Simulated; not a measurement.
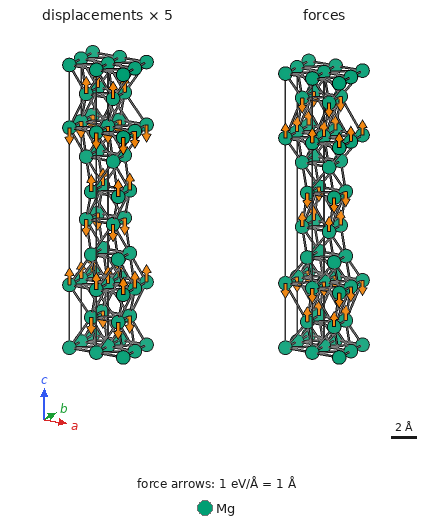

Left: a symmetric starting cell of Mg, with orange arrows for the displacements applied to it (without the part that the change of the cell carries along). Right: the displaced structure with the computed forces. Besides, the cell is strained by −3.0 % along c and none across it (volume −3.1 %). A ball-and-stick model of the conventional cell (3 times the calculation's cell), repeated 2 × 2 × 1 with one cell outlined, seen slightly off an axis. Lengths and directions refer to the drawn axes.

The calculation used DFT PBE, scalar-relativistic, plane waves, PAW. Settings: plane-wave cutoff 420 eV; k-point mesh 15 × 15 × 15; occupations gaussian; smearing width 0.1 eV; no spin polarisation.

Q: Where do the forces point?

A: Atoms are displaced by 0.30 Å relative to the cell. No relaxation follows. The starting cell wasn't computed here and needn't be at equilibrium, so the pressure needn't be due to the change alone. The pressure is 4.6 GPa (not all of it need come from the change, since the unchanged cell can be under pressure at this level too). The principal stresses (compression positive) are 7.8 GPa along c and 3.0 GPa across it. The largest forces, 1.3 eV/Å, act on 2 Mg atoms of the calculation's cell. The forces point straight back along the displacements (cosine −1.00). Some distances before and after: Mg–Mg 3.147 → 3.578 Å, Mg–Mg 3.163 → 2.865 Å. The space group stays R-3m (No. 166).

The PBE single point behind this (3 atoms in its input) took 33 s on one thread (processor not recorded). The command was `dft run input.yaml --threads 1 --pin off --max-ram 1331MiB --backend cpu --events-out ev --progress --plain --runs-dir out`. The program was a development build.
